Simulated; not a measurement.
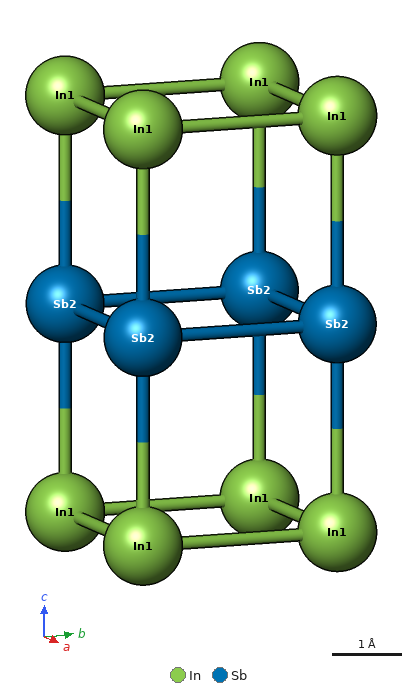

This is a symmetric starting cell of InSb. The picture is a ball-and-stick view of the cell of the calculation, seen slightly off an axis.

All numbers below come from an electronic-structure code, DFT PBE, scalar-relativistic, plane waves, PAW. (plane-wave cutoff 420 eV; k-point mesh 14 × 14 × 8; occupations gaussian; smearing width 0.1 eV; no spin polarisation)

The variant: The cell is strained by +2.4 % along c and +5.4 % across it (volume +13.6 %), the atoms keeping their fractional coordinates. No relaxation follows. The starting cell wasn't computed here and needn't be at equilibrium, so the pressure needn't be due to the change alone.

Predict the response.

Some distances before and after: In–In 3.077 → 3.242 Å, Sb–Sb 3.077 → 3.242 Å, In–Sb 3.108 → 3.181 Å. The space group stays P4/mmm (No. 123). The pressure is −3.7 GPa (not all of it need come from the change, since the unchanged cell can be under pressure at this level too). The principal stresses (compression positive) are −2.7 GPa along c and −4.2 GPa across it. All forces vanish by symmetry.

The changed structure in the same view:

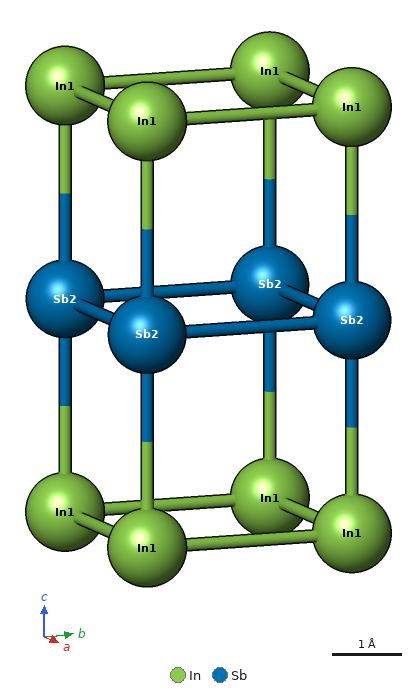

Cost: the PBE single point behind this (2 atoms in its input) took 24 s of wall time on one thread (processor not recorded). Command: `dft run input.yaml --threads 1 --pin off --max-ram 1331MiB --backend cpu --events-out ev --progress --plain --runs-dir out`. The program was a development build.
